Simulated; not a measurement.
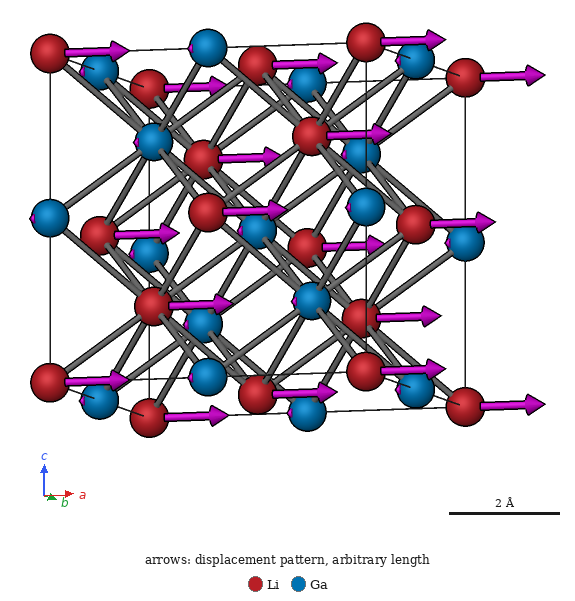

One vibrational mode of solid LiGa at the zone centre. The purple arrows give the relative displacements of the atoms. The picture is a ball-and-stick view of the conventional cell (4 times the calculation's cell), seen from a free direction. Lengths and directions refer to the drawn axes.

Theory: DFT LDA, scalar-relativistic, plane waves, PAW. Settings: plane-wave cutoff 420 eV; k-point mesh 12 × 12 × 12; occupations fermi dirac; smearing width 0.15 eV; no spin polarisation.

The frequencies depend somewhat on the k-mesh and the smearing.

Question: What mode is this, and where does it lie in the spectrum?

Answer: This is the T₁u mode (triply degenerate; one member of the set is drawn) at 7.77 THz, optical level 2 of 3, counted from below, infrared-active by symmetry. The Li sublattice moves against the Ga sublattice, along a; the kinetic energy is shared as Li 91 %, Ga 9 %. In this calculation the crystal has no gap, so free carriers would screen its infrared response.

Cost: a run of the LDA phonon calculation behind this took 55 s on one thread of Arm Neoverse V2, with a peak memory of 0.89 GiB. The command was `dft run input.yaml --threads 1 --pin off --max-ram 3072MiB --backend cpu --events-out ev --progress --plain --runs-dir out`. The host was shared, so the time is rough. The program was a development build.
